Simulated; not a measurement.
A series of calculations on VN

### Relaxation

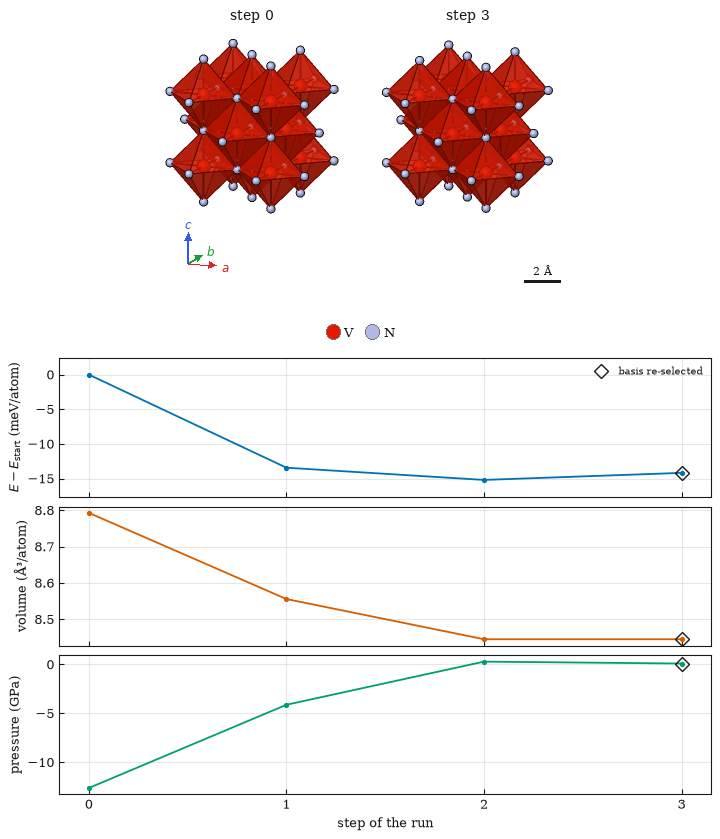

First and last geometry of a relaxation of solid VN (set up in Fm-3m) (coarse preliminary run), with the history of the run. The picture is a polyhedral view of the conventional cell (4 times the calculation's cell), seen slightly off an axis. Lengths and directions refer to the drawn axes.

The calculation used DFT PBEsol, scalar-relativistic, plane waves, PAW.

The input:
```yaml
crystal:
  lattice:
    - [0.0, 2.064, 2.064]
    - [2.064, 0.0, 2.064]
    - [2.064, 2.064, 0.0]
  atoms:
    - { symbol: V, position: [0.0, 0.0, 0.0], spin: 0.12 }
    - { symbol: "N", position: [0.5, 0.5, 0.5], spin: 0.01 }
basis:
  ecutwfc: 420
kpoints:
  mp_grid: { grid: [8, 8, 8] }
hamiltonian:
  xc: pbesol
scf:
  occupations: { method: gaussian, width: 0.1 }
output:
  forces: true
  stress: true
  eigenvalues: true
  populations: true
magnetization:
  spin_polarized: true
relax:
  adjacent_minimum: "off"
  f_tol: 0.05
  max_steps: 80
  cell: { stress_tol: 0.5 }
```

Launched with:
```bash
dft run input.yaml --threads 1 --pin off --max-ram 2560MiB --backend cpu --events-out ev --progress --plain --runs-dir out
```

### What do the curves and the structures tell?

It converged. No atom moves by more than 0.005 Å relative to the cell. The volume changes by −4.0 %, with a = b = c 4.128 → 4.073 Å (−1.3 %). Near-neighbour distances that change, for instance: V1–V1 2.919 → 2.880 Å, V1–N2 2.064 → 2.036 Å. The space group stays Fm-3m (No. 225). After 2 accepted moves (3 points after the start) the energy has fallen by 14.2 meV per atom. All forces vanish by symmetry, so only the cell relaxes. Pressure: −12.63 GPa at the start and 0.09 GPa at the end. The SCF was repeated once at an unchanged geometry on a basis and grid sized afresh for the cell, which shifted the energy by 1.0 meV per atom at most. The program noted that the starting moments weren't kept.

### Relaxation

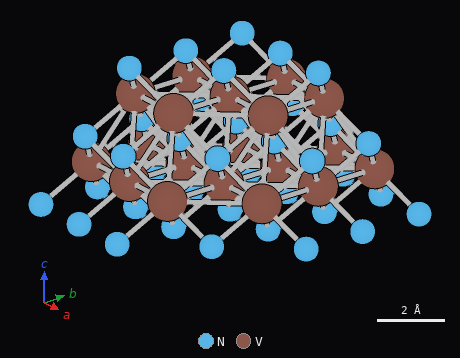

Starting structure of a slab of composition VN (cut from the Fm-3m phase). A ball-and-stick model of the atoms within 5.8 Å of the atom that moves most (axes of the 3 × 2 repeat of the cell, outlined in the plane, without the vacuum), seen slightly off an axis.

Case: (1 1 1) slab, atoms relaxed. The slab is the (1 1 1) face of VN.

All numbers below come from DFT PBEsol, scalar-relativistic, plane waves, PAW.

Input
```yaml
crystal:
  lattice:
    - [2.8799338781, 0.0, 0.0]
    - [-1.4399669391, 2.4940958997, 0.0]
    - [0.0, 0.0, 25.5815527416]
  atoms:
    - { symbol: "N", position: [0.3333333333, 0.6666666667, 0.2931800144] }
    - { symbol: V, position: [0.6666666667, 0.3333333333, 0.3391400112] }
    - { symbol: "N", position: [0.0, 0.0, 0.385100008] }
    - { symbol: V, position: [0.3333333333, 0.6666666667, 0.4310600048] }
    - { symbol: "N", position: [0.6666666667, 0.3333333333, 0.4770200016] }
    - { symbol: V, position: [0.0, 0.0, 0.5229799984] }
    - { symbol: "N", position: [0.3333333333, 0.6666666667, 0.5689399952] }
    - { symbol: V, position: [0.6666666667, 0.3333333333, 0.614899992] }
    - { symbol: "N", position: [0.0, 0.0, 0.6608599888] }
    - { symbol: V, position: [0.3333333333, 0.6666666667, 0.7068199856] }
basis:
  ecutwfc: 420
kpoints:
  mp_grid: { grid: [12, 12, 1] }
hamiltonian:
  xc: pbesol
scf:
  occupations: { method: gaussian, width: 0.1 }
output:
  forces: true
  eigenvalues: true
  write_density: true
  write_potential: true
  elf: true
  volumetric_format: npy
relax:
  adjacent_minimum: "off"
  f_tol: 0.02
  max_steps: 60
efield:
  axis: 3
  dipole_correction: true
  ramp_width: 0.04
```

Launched with:
```bash
dft run input.yaml --threads 1 --pin off --max-ram 2560MiB --backend cpu --events-out ev --progress --plain --runs-dir out
```

Q: Predict the outcome.

A: After 8 geometry steps the energy has fallen by 1.027 eV per cell of the calculation. Largest force component: 4.2 eV/Å at the start, 0.0025 eV/Å at the end. The largest move relative to the layer's centre is that of N1, 0.21 Å along the normal (+c). By element the largest moves are N 0.21 Å, V 0.19 Å. The cell stays as it was. Near-neighbour distances that change, for instance: N1–V2 2.036 → 1.858 Å, V2–V4 2.880 → 3.031 Å, V2–N3 2.036 → 2.146 Å, V4–N5 2.036 → 2.021 Å. Bond angles that change, for instance: V2–N1–V2 90.0° → 101.6°, V2–N3–V2 90.0° → 84.3°, V2–N3–V4 180.0° → 176.1°.

After the run, drawn alike:

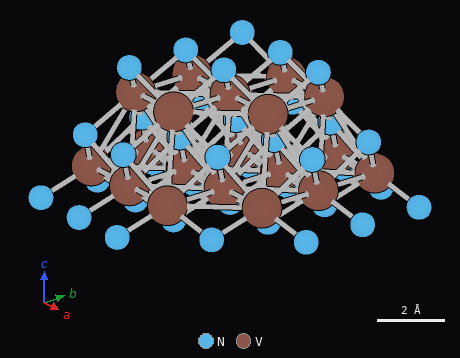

### A change

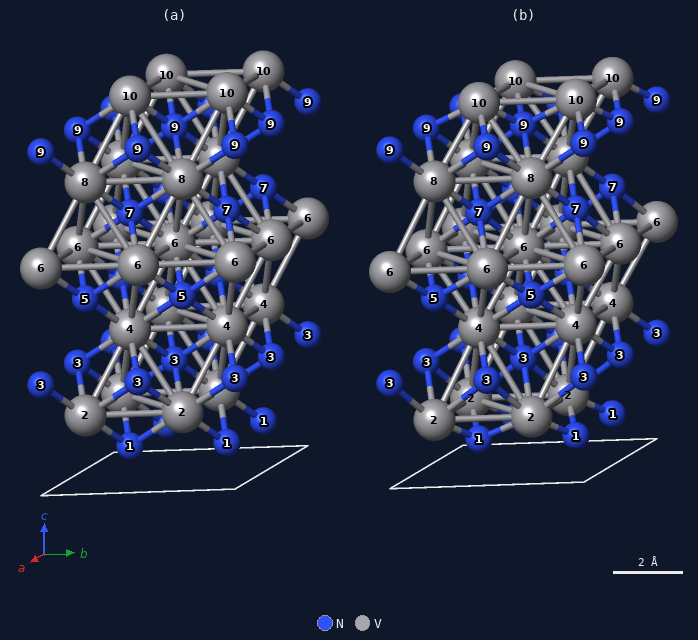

Left: a (1 1 1) slab of VN as cut from the relaxed bulk. Right: the same structure after one change, at the same scale. Style: ball-and-stick. Shown: the 2 × 2 repeat of the cell, outlined in the plane, without the vacuum, slightly off an axis.

All numbers below come from DFT PBEsol, scalar-relativistic, plane waves, PAW. Settings: plane-wave cutoff 420 eV; occupations gaussian; smearing width 0.1 eV; no spin polarisation. The k-mesh is chosen for each cell (12×12×15, 12×12×1).

The atoms of the slab are relaxed at the bulk's in-plane cell.

Question: What does the change do?

Answer: The surface energy (mean of the two faces) falls from 4.09 to 2.95 J/m². The top spacing, between the V and N planes, goes from 1.18 to 0.92 Å (−21.3 %), the bottom one (N to V) from 1.18 to 0.83 Å (−29.5 %). The lattice vectors keep their values. The largest move relative to the layer's centre is that of N1, 0.21 Å along the normal (+c). By element the largest moves are N 0.21 Å, V 0.19 Å. Near-neighbour distances before and after: V–V 2.880 → 2.701 to 3.031 Å, N–V 2.036 → 1.858 to 2.146 Å.

Wall time of the runs, where recorded: PBEsol cell relaxation (2 atoms), 3.6 s; PBEsol single point (2 runs, 2 to 10 atoms), 4.2 to 15 s each; PBEsol relaxation (10 atoms), 96 s. They ran on one thread of AMD EPYC 9R45 (Zen 5) or Intel Xeon 6975P-C (Granite Rapids). The times give a sense of scale, and aren't a controlled comparison. The hosts were shared, so the times are rough. The program was a development build.
